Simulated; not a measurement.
# Co: geometry relaxation (part 1 of 3)

The run: geometry relaxation of Co (4 atoms in the cell). Method and program: DFT PBE, scalar-relativistic, plane waves, PAW, spin-polarised.

The structure derives from a Materials Project entry. It belongs to a series of runs on one base structure; here: ladder chain of atoms. Figures and captions count atoms from 1; the log counts them from 0 in places.

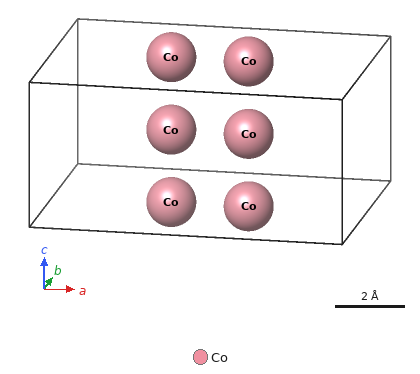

**Figure 1.** The structure as given in the input (spheres-only view of the cell of the calculation, with the vacuum cut short, seen slightly off an axis).

### Key numbers

| quantity | value |
| --- | --- |
| outcome | converged |
| electrons treated | 68 |
| free energy | −20495.1280 eV |
| Fermi energy | −2.207 eV |
| gap on the k-point mesh | none (metallic) |
| net moment of the cell | 8.22 μB |
| integrated absolute moment | 8.64 μB |
| final volume | 476.04 Å³ |
| largest force (length of the vector) at the end | 0.001 eV/Å |
| hardware | 2 threads of Arm Neoverse V1, 24 GiB of memory available, shared host |
| wall time | 1.9 min (CPU time 3.8 min) |
| peak memory | 0.86 GiB |

### Notes

The program warns: the exchange-correlation potential is rough where the density is thin.

### The input
```yaml
crystal:
  lattice:
    - [11.3, 0.0, 0.0]
    - [0.0, 9.3, 0.0]
    - [0.0, 0.0, 4.3797386264]
  atoms:
    - { symbol: Co, position: [0.3982582841, 0.5, 0.0], spin: 1.99 }
    - { symbol: Co, position: [0.3982582841, 0.5, 0.5], spin: 1.99 }
    - { symbol: Co, position: [0.6017417159, 0.5, 0.0], spin: 1.99 }
    - { symbol: Co, position: [0.6017417159, 0.5, 0.5], spin: 1.99 }
basis:
  ecutwfc: 420
kpoints:
  mp_grid: { grid: [1, 1, 15] }
hamiltonian:
  xc: pbe
scf:
  occupations: { method: gaussian, width: 0.05 }
output:
  forces: true
  stress: true
  eigenvalues: true
  populations: true
  write_density: true
  write_potential: true
  elf: true
  volumetric_format: npy
magnetization:
  spin_polarized: true
relax:
  adjacent_minimum: "off"
  f_tol: 0.01
  max_steps: 45
  cell: { fix: [a, b, alpha, beta, gamma], stress_tol: 0.03 }
```

Launch command:
```bash
dft run input.yaml --threads 2 --pin off --max-ram 5120MiB --backend cpu --events-out ev --progress --plain --runs-dir out
```

### Output
```
Engine: dft, aarch64-unknown-linux-gnu
Pseudopotentials: kind: paw
Pseudopotential: Co, paw, valence charge 17, recommended cutoff 420 eV (normal), Co.paw
Functional definition: PBE
  parameter kappa = 0.804
  parameter beta = 0.06672455060314922
  exchange = pbe_x(kappa = kappa, mu = beta*pi^2/3)
  correlation = pbe_c(beta = beta)
Crystal: 4 atoms, lattice volume = 460.267 Å³
Basis set: ecut = 420 eV, 9009 PW (Γ), exchange–correlation on 160×128×60 points (8 copies of the dense FFT grid, shifted against one another)
Bands: 46, of which v1, the nominal top of the filled ones, is band 34 counted from 1 (33 counted from 0)
Symmetry: 16 space group operations
Space group: Pmmm (ITA 47), of the structure as read, at distance tolerance 7.7e-5 Å
Magnetic group: BNS 47.249 (UNI 347), of the structure as read, at distance tolerance 7.7e-5 Å
k-points: 8 of 15
Non-local potential: Co, projectors of the file, l = 0: 3, l = 1: 2, l = 2: 3, l = 3: 1
PAW form: soft (Blöchl's): semilocal exchange-correlation on the pseudo side does not see the compensation charge
PAW one-centre angular grid: Co, 590 points (default); XC on 64 Gauss nodes
Initial density: superposition of atomic densities (neutral atoms: chi_scale 0, normalization atom)
Starting moments: Σ|m| = 7.96 μB on 4 of 4 sites
Initial wavefunctions: pseudopotential atomic-orbital guess
Functional: x = pbe(κ = 0.804, μ = 0.2195149727645171), c = pbe(β = 0.06672455060314922)
SCF iter   1: F=—  HF=-20490.570135 eV  |F-HF|=—  |Δ(HF+E_count)|=         —  Δρ=2.36e-2 (↑2.36e-2 ↓1.28e-2)  dr2=5.97e0  dr2_m=8.70e-1  M=8.346 μB ∫|m|=8.499 μB  β_m=0.30  ethr=3.10e-3  ⟨swp⟩=10.9  Hψ=3396  notcnv=0  defer=2
Mixer restart at iter 1: flushing history
preconditioner: auto → LDOS  [metal: Δε(μ)=0.031 eV  Ē_g=4.801 eV  σ=0.050 eV  W_gap=0.34  n_scr=64 (ndim 8)  ℏωp=10.4 eV  f_vac=0.734  D(μ)=7.95/eV (n_scr^D=44)]
spin=Collinear: LDOS preconditioning applied to the charge; magnetization (m = ρ↑ − ρ↓) channel mixes plain (no charge-response kernel on spin).
SCF iter   2: F=—  HF=-20492.315407 eV  |F-HF|=—  |Δ(HF+E_count)|=    1.75e0  Δρ=1.37e-2 (↑1.37e-2 ↓1.04e-2)  dr2=2.00e0  dr2_m=4.53e-1  M=8.287 μB ∫|m|=8.497 μB  β_m=0.53  ethr=3.10e-3  ⟨swp⟩=2.9  Hψ=1257  notcnv=0  defer=71
preconditioner: auto → Resta (q_TF=auto, 1.984 Å⁻¹)  ε∞=5.9  [insulator: Δε(μ)=0.056 eV  Ē_g=4.711 eV  σ=0.050 eV  W_gap=0.52  n_scr=64 (ndim 8)  ℏωp=10.4 eV  f_vac=0.739  D(μ)=7.71/eV (n_scr^D=40)  ε∞_Penn≈5.9  vacuum switching on, ρ_ref=1.6e-3 e/Å³]
spin=Collinear: Resta preconditioning applied to the charge; magnetization (m = ρ↑ − ρ↓) channel mixes plain (no charge-response kernel on spin).
SCF iter   3: F=—  HF=-20494.423817 eV  |F-HF|=—  |Δ(HF+E_count)|=    2.11e0  Δρ=7.67e-3 (↑7.67e-3 ↓4.83e-3)  dr2=6.58e-1  dr2_m=1.51e-2  M=8.102 μB ∫|m|=8.459 μB  β_m=0.50  ethr=2.94e-3  ⟨swp⟩=3.1  Hψ=1249  notcnv=0  defer=70
SCF iter   4: F=—  HF=-20494.758983 eV  |F-HF|=—  |Δ(HF+E_count)|=   3.35e-1  Δρ=1.89e-3 (↑1.85e-3 ↓1.89e-3)  dr2=8.42e-2  dr2_m=2.61e-3  M=8.060 μB ∫|m|=8.457 μB  β_m=0.73  ethr=9.67e-4  ⟨swp⟩=2.9  Hψ=1277  notcnv=0  defer=69
SCF iter   5: F=—  HF=-20494.876202 eV  |F-HF|=—  |Δ(HF+E_count)|=         —  Δρ=2.21e-3 (↑5.54e-4 ↓2.21e-3)  dr2=6.32e-2  dr2_m=3.28e-3  M=7.999 μB ∫|m|=8.398 μB  β_m=0.73  ethr=1.24e-4  ⟨swp⟩=2.2  Hψ=1177  notcnv=0  defer=68
SCF iter   6: F=—  HF=-20494.870227 eV  |F-HF|=—  |Δ(HF+E_count)|=   5.97e-3  Δρ=6.03e-4 (↑3.78e-4 ↓6.03e-4)  dr2=5.64e-3  dr2_m=5.75e-4  M=8.000 μB ∫|m|=8.406 μB  β_m=0.86  ethr=9.29e-5  ⟨swp⟩=2.2  Hψ=1064  notcnv=0  defer=68
SCF iter   7: F=—  HF=-20494.872234 eV  |F-HF|=—  |Δ(HF+E_count)|=   2.01e-3  Δρ=3.10e-4 (↑1.83e-4 ↓3.10e-4)  dr2=1.24e-3  dr2_m=2.62e-5  M=8.000 μB ∫|m|=8.409 μB  β_m=0.93  ethr=8.30e-6  ⟨swp⟩=2.0  Hψ=1129  notcnv=0  defer=68
SCF iter   8: F=—  HF=-20494.872375 eV  |F-HF|=—  |Δ(HF+E_count)|=   1.41e-4  Δρ=1.85e-4 (↑1.08e-4 ↓1.85e-4)  dr2=3.45e-4  dr2_m=9.58e-6  M=8.000 μB ∫|m|=8.412 μB  β_m=0.97  ethr=1.82e-6  ⟨swp⟩=2.0  Hψ=1008  notcnv=0  defer=68
SCF iter   9: F=—  HF=-20494.872382 eV  |F-HF|=—  |Δ(HF+E_count)|=   6.27e-6  Δρ=3.42e-5 (↑2.59e-5 ↓3.42e-5)  dr2=8.36e-6  dr2_m=1.23e-6  M=8.000 μB ∫|m|=8.411 μB  β_m=0.98  ethr=5.08e-7  ⟨swp⟩=2.0  Hψ=1016  notcnv=0  defer=68
SCF iter  10: F=—  HF=-20494.872411 eV  |F-HF|=—  |Δ(HF+E_count)|=   2.99e-5  Δρ=1.34e-5 (↑2.86e-6 ↓1.34e-5)  dr2=7.05e-7  dr2_m=2.25e-7  M=8.000 μB ∫|m|=8.411 μB  β_m=0.99  ethr=1.23e-8  ⟨swp⟩=2.0  Hψ=1036  notcnv=0  defer=68
SCF iter  11: F=—  HF=-20494.872413 eV  |F-HF|=—  |Δ(HF+E_count)|=   1.87e-6  Δρ=1.02e-5 (↑4.72e-6 ↓1.02e-5)  dr2=5.99e-7  dr2_m=6.02e-8  M=8.000 μB ∫|m|=8.411 μB  β_m=1.00  ethr=1.04e-9  ⟨swp⟩=2.2  Hψ=1217  notcnv=0  defer=68
SCF iter  12: F=—  HF=-20494.872414 eV  |F-HF|=—  |Δ(HF+E_count)|=   2.46e-7  Δρ=9.40e-6 (↑6.35e-6 ↓9.40e-6)  dr2=7.48e-7  dr2_m=2.05e-8  M=8.000 μB ∫|m|=8.411 μB  β_m=0.93  ethr=8.81e-10  ⟨swp⟩=2.1  Hψ=1229  notcnv=0  defer=68
SCF iter  13: F=—  HF=-20494.872413 eV  |F-HF|=—  |Δ(HF+E_count)|=   2.02e-7  Δρ=4.38e-6 (↑1.99e-6 ↓4.38e-6)  dr2=1.25e-7  dr2_m=9.04e-9  M=8.000 μB ∫|m|=8.411 μB  β_m=0.97  ethr=8.81e-10  ⟨swp⟩=2.1  Hψ=945  notcnv=0  defer=68
SCF iter  14: F=—  HF=-20494.872413 eV  |F-HF|=—  |Δ(HF+E_count)|=   1.51e-8  Δρ=1.23e-6 (↑1.04e-6 ↓1.23e-6)  dr2=1.41e-8  dr2_m=2.86e-10  M=8.000 μB ∫|m|=8.411 μB  β_m=0.86  ethr=1.84e-10  ⟨swp⟩=2.0  Hψ=1006  notcnv=0  defer=68
SCF iter  15: F=-20494.872413 eV  HF=-20494.872413 eV  |F-HF|=1.27e-10  |Δ(HF+E_count)|=   4.11e-9  Δρ=2.06e-7 (↑7.20e-8 ↓2.06e-7)  dr2=7.79e-11  dr2_m=3.08e-11  M=8.000 μB ∫|m|=8.411 μB  ethr=2.07e-11  ⟨swp⟩=15.2  Hψ=5031  notcnv=0
SCF 1 converged in 15 iterations: F = -20494.872413 eV  dr2 = 7.79e-11
  greatest PAW one-centre occupation: 1.002 electrons in one spin orbital (limit 2), on the Co atom at site 3 (counted from 0), in its partial waves of l = 1
relax step   1: F+E_penalty+E_count = -20494.87241341 eV  Δ(F+E_penalty+E_count) = +0.000e0 eV  max|allowed force component| = 1.033e0 eV/Å  Δτ_max = 0.0000 Å  P = -0.236 GPa  Ω = 460.267 Å³  fix = [a, b, alpha, beta, gamma]  reactions: a -1.638, b -0.012 GPa  (15 SCF iters, dr2 threshold 1.00e-7 eV, accepted)
Crystal: 4 atoms, lattice volume = 463.382 Å³
Basis set: ecut = 420 eV, 9069 PW (Γ), exchange–correlation on 160×128×60 points (8 copies of the dense FFT grid, shifted against one another)
Initial density: handed on by an earlier stage of this run
Starting moments: Σ|m| = 7.96 μB on 4 of 4 sites; this step starts from the density that it was given
Initial wavefunctions: those handed on with the density
iter 1 solved again at ethr=8.32e-5 eV; its pass at ethr=3.10e-3 eV (dr2=5.66e-2 eV) is discarded
SCF iter   1: F=—  HF=-20495.024257 eV  |F-HF|=—  |Δ(HF+E_count)|=         —  Δρ=2.76e-3 (↑2.74e-3 ↓2.76e-3)  dr2=5.62e-2  dr2_m=2.38e-2  M=7.997 μB ∫|m|=8.437 μB  β_m=0.30  ethr=8.32e-5  ⟨swp⟩=2.2  Hψ=3126  notcnv=0
preconditioner: auto → LDOS  [metal: Δε(μ)=0.014 eV  Ē_g=4.673 eV  σ=0.050 eV  W_gap=0.15  n_scr=64 (ndim 8)  ℏωp=10.3 eV  f_vac=0.763  D(μ)=12.64/eV (n_scr^D=86)]
spin=Collinear: LDOS preconditioning applied to the charge; magnetization (m = ρ↑ − ρ↓) channel mixes plain (no charge-response kernel on spin).
SCF iter   2: F=—  HF=-20495.014515 eV  |F-HF|=—  |Δ(HF+E_count)|=   9.74e-3  Δρ=1.89e-3 (↑1.79e-3 ↓1.89e-3)  dr2=8.87e-3  dr2_m=1.22e-2  M=7.999 μB ∫|m|=8.436 μB  β_m=0.46  ethr=8.27e-5  ⟨swp⟩=2.0  Hψ=1169  notcnv=0
SCF iter   3: F=—  HF=-20495.016284 eV  |F-HF|=—  |Δ(HF+E_count)|=   1.77e-3  Δρ=7.36e-4 (↑5.78e-4 ↓7.36e-4)  dr2=6.12e-4  dr2_m=1.59e-3  M=8.000 μB ∫|m|=8.439 μB  β_m=0.62  ethr=1.30e-5  ⟨swp⟩=2.0  Hψ=1216  notcnv=0
SCF iter   4: F=—  HF=-20495.017126 eV  |F-HF|=—  |Δ(HF+E_count)|=   8.42e-4  Δρ=2.36e-4 (↑1.56e-4 ↓2.36e-4)  dr2=2.53e-4  dr2_m=4.62e-5  M=8.000 μB ∫|m|=8.443 μB  β_m=0.60  ethr=9.00e-7  ⟨swp⟩=2.0  Hψ=1374  notcnv=0
SCF iter   5: F=—  HF=-20495.017233 eV  |F-HF|=—  |Δ(HF+E_count)|=   1.07e-4  Δρ=1.62e-4 (↑3.55e-5 ↓1.62e-4)  dr2=4.67e-5  dr2_m=3.31e-5  M=8.000 μB ∫|m|=8.445 μB  β_m=0.80  ethr=3.72e-7  ⟨swp⟩=2.2  Hψ=1254  notcnv=0
SCF iter   6: F=—  HF=-20495.017390 eV  |F-HF|=—  |Δ(HF+E_count)|=   1.57e-4  Δρ=6.56e-5 (↑1.45e-5 ↓6.56e-5)  dr2=9.88e-6  dr2_m=5.56e-6  M=8.000 μB ∫|m|=8.450 μB  β_m=0.90  ethr=6.86e-8  ⟨swp⟩=2.5  Hψ=1489  notcnv=0
SCF iter   7: F=—  HF=-20495.017416 eV  |F-HF|=—  |Δ(HF+E_count)|=   2.51e-5  Δρ=1.18e-5 (↑8.08e-6 ↓1.18e-5)  dr2=9.07e-7  dr2_m=2.03e-7  M=8.000 μB ∫|m|=8.453 μB  β_m=0.95  ethr=1.45e-8  ⟨swp⟩=2.3  Hψ=1494  notcnv=0
SCF iter   8: F=—  HF=-20495.017418 eV  |F-HF|=—  |Δ(HF+E_count)|=   2.67e-6  Δρ=6.02e-6 (↑4.87e-6 ↓6.02e-6)  dr2=9.16e-8  dr2_m=6.43e-8  M=8.000 μB ∫|m|=8.452 μB  β_m=0.98  ethr=1.33e-9  ⟨swp⟩=2.5  Hψ=1340  notcnv=0
SCF iter   9: F=-20495.017418 eV  HF=-20495.017418 eV  |F-HF|=1.51e-8  |Δ(HF+E_count)|=   1.21e-7  Δρ=2.72e-6 (↑2.72e-6 ↓9.70e-7)  dr2=2.26e-8  dr2_m=1.14e-8  M=8.000 μB ∫|m|=8.452 μB  ethr=1.35e-10  ⟨swp⟩=8.0  Hψ=4609  notcnv=0
SCF 2 converged in 9 iterations: F = -20495.017418 eV  dr2 = 2.26e-8
[... from here on the iterations of each SCF are left out, up to the last one ...]
relax step   2: F+E_penalty+E_count = -20495.01741832 eV  Δ(F+E_penalty+E_count) = -1.450e-1 eV  max|allowed force component| = 6.583e-1 eV/Å  Δτ_max = 0.0385 Å  P = -0.083 GPa  Ω = 463.382 Å³  energy of the carried Pulay correction = -3.327e-4 eV  fix = [a, b, alpha, beta, gamma]  reactions: a -0.999, b -0.012 GPa  (9 SCF iters, dr2 threshold 4.00e-7 eV, accepted)
Crystal: 4 atoms, lattice volume = 473.316 Å³
Basis set: ecut = 420 eV, 9293 PW (Γ), exchange–correlation on 160×128×60 points (8 copies of the dense FFT grid, shifted against one another)
preconditioner: auto → LDOS  [metal: Δε(μ)=0.007 eV  Ē_g=4.747 eV  σ=0.050 eV  W_gap=0.08  n_scr=64 (ndim 8)  ℏωp=10.2 eV  f_vac=0.770  D(μ)=8.36/eV (n_scr^D=48)]
spin=Collinear: LDOS preconditioning applied to the charge; magnetization (m = ρ↑ − ρ↓) channel mixes plain (no charge-response kernel on spin).
SCF 3 converged in 12 iterations: F = -20495.110191 eV  dr2 = 5.09e-11
relax step   3: F+E_penalty+E_count = -20495.11019130 eV  Δ(F+E_penalty+E_count) = -9.277e-2 eV  max|allowed force component| = 3.356e-1 eV/Å  Δτ_max = 0.0702 Å  P = +0.277 GPa  Ω = 473.316 Å³  energy of the carried Pulay correction = -1.379e-3 eV  fix = [a, b, alpha, beta, gamma]  reactions: a +0.480, b -0.015 GPa  (12 SCF iters, dr2 threshold 4.00e-7 eV, accepted)
Crystal: 4 atoms, lattice volume = 483.625 Å³
Basis set: ecut = 420 eV, 9485 PW (Γ), exchange–correlation on 160×128×60 points (8 copies of the dense FFT grid, shifted against one another)
preconditioner: auto → LDOS  [metal: Δε(μ)=0.005 eV  Ē_g=4.603 eV  σ=0.050 eV  W_gap=0.06  n_scr=64 (ndim 8)  ℏωp=10.1 eV  f_vac=0.766  D(μ)=9.40/eV (n_scr^D=52)]
spin=Collinear: LDOS preconditioning applied to the charge; magnetization (m = ρ↑ − ρ↓) channel mixes plain (no charge-response kernel on spin).
the search or the solves at the SCF's close seem to have found levels that the self-consistency loop had missed (the run counts 1). By its estimate they hold under 1e-12 electrons; where the run keeps them, the occupations were computed again with them
SCF 4 converged in 7 iterations: F = -20495.106060 eV  dr2 = 6.83e-8
relax step   4: F+E_penalty+E_count = -20495.10606044 eV  Δ(F+E_penalty+E_count) = +4.131e-3 eV  max|allowed force component| = 1.999e-1 eV/Å  Δτ_max = 0.0237 Å  P = -0.330 GPa  Ω = 483.625 Å³  energy of the carried Pulay correction = -2.441e-3 eV  fix = [a, b, alpha, beta, gamma]  (7 SCF iters, dr2 threshold 4.00e-7 eV, rejected (line search))
Crystal: 4 atoms, lattice volume = 476.041 Å³
Basis set: ecut = 420 eV, 9341 PW (Γ), exchange–correlation on 160×128×60 points (8 copies of the dense FFT grid, shifted against one another)
preconditioner: auto → LDOS  [metal: Δε(μ)=0.016 eV  Ē_g=4.666 eV  σ=0.050 eV  W_gap=0.17  n_scr=14 (ndim 8)  ℏωp=10.2 eV  f_vac=0.766  D(μ)=6.88/eV (n_scr^D=30)]
spin=Collinear: LDOS preconditioning applied to the charge; magnetization (m = ρ↑ − ρ↓) channel mixes plain (no charge-response kernel on spin).
SCF 5 converged in 14 iterations: F = -20495.125508 eV  dr2 = 1.11e-14
relax step   5: F+E_penalty+E_count = -20495.12550783 eV  Δ(F+E_penalty+E_count) = -1.532e-2 eV  max|allowed force component| = 1.647e-3 eV/Å  Δτ_max = 0.0174 Å  P = -0.000 GPa  Ω = 476.041 Å³  energy of the carried Pulay correction = -1.662e-3 eV  fix = [a, b, alpha, beta, gamma]  reactions: a +0.009, b -0.016 GPa  (14 SCF iters, accepted)
Basis set: ecut = 420 eV, 9341 PW (Γ), exchange–correlation on 160×128×64 points (8 copies of the dense FFT grid, shifted against one another)
Initial wavefunctions: pseudopotential atomic-orbital guess (no wavefunctions were taken with the density)
iter 1 solved again at ethr=1.90e-6 eV; its pass at ethr=3.10e-3 eV (dr2=1.29e-3 eV) is discarded
```
